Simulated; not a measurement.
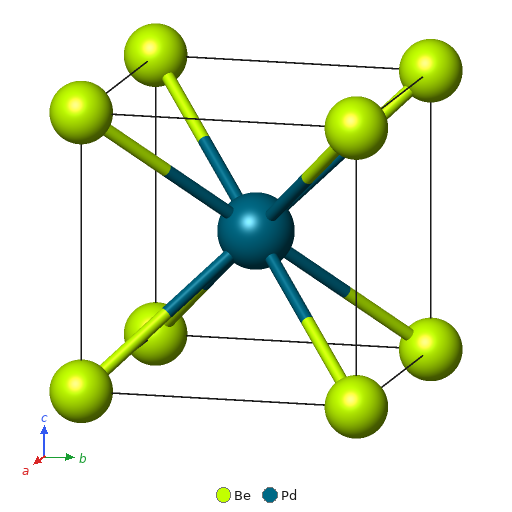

System: BePd, space group Pm-3m (No. 221). The picture shows the conventional cell.

Structure:
```
Be Pd
1.0
     2.81300    0.00000    0.00000
     0.00000    2.81300    0.00000
     0.00000    0.00000    2.81300
Be Pd
1 1
Direct
  0.00000 0.00000 0.00000
  0.50000 0.50000 0.50000
```

One of the inputs:
```
crystal:
  lattice:
    - [2.813, 0.0, 0.0]
    - [0.0, 2.813, 0.0]
    - [0.0, 0.0, 2.813]
  atoms:
    - { symbol: Be, position: [0.0, 0.0, 0.0] }
    - { symbol: Pd, position: [0.5, 0.5, 0.5] }
kpoints:
  mp_grid: { grid: [14, 14, 14] }
  band_path:
    path:
      - [0.0, 0.0, 0.0]
      - [0.0, 0.5, 0.0]
      - [0.5, 0.5, 0.0]
      - [0.0, 0.0, 0.0]
      - [0.5, 0.5, 0.5]
      - [0.0, 0.5, 0.0]
      - [0.5, 0.5, 0.5]
      - [0.5, 0.5, 0.0]
    npoints: 8
scf:
  occupations: { method: fermi_dirac, width: 0.03 }
hamiltonian:
  xc: pbe
  pseudopotentials: { kind: paw }
output:
  forces: true
  stress: true
  eigenvalues: true
  efg: { contact_densities: true }
  populations: true
  bader: true
  dos: { projected: true, de: 0.2, e_range: [-14, 8] }
```

Method: periodic Kohn-Sham DFT of a crystal at fixed atoms, scaled to the stated factor times the given cell; pressure positive in compression. Level: PBE.

| setting | value |
| --- | --- |
| method | frozen-core PAW |
| relativity | scalar |
| k mesh | 14×14×14 |
| occupations | Fermi–Dirac |
| smearing width | 0.03 eV |
| wave cutoff | 420 eV |
| PAW set | soft_2 |

V(given) is 11.13 Å³/atom.

Predict the pressure against V/V(given). The V/V(given) takes the values 0.950, 0.975, 1.000, 1.025, 1.050.

The pressure falls from 13.8 GPa at V/V(given) 0.950 to −5.2 GPa at 1.050, and changes sign near 1.017. The volume at zero pressure from a fit of the pressures is 11.3 Å³/atom. The bulk modulus from that fit is 174 GPa.

```tsv
V/V(given)	pressure (GPa)
0.950	13.8
0.975	8.0
1.000	3.0
1.025	-1.4
1.050	-5.2
```

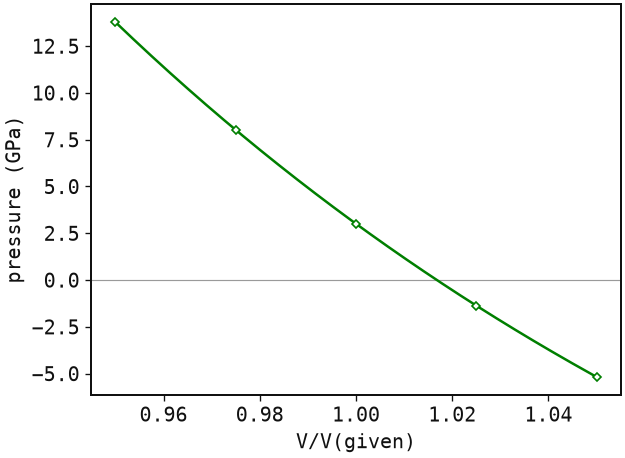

Run times: 5 timed runs behind this (inputs of 2 atoms) needed 1.8 to 10 s of wall time each (median 1.9 s), on one thread (processor not recorded). The program was a development build.
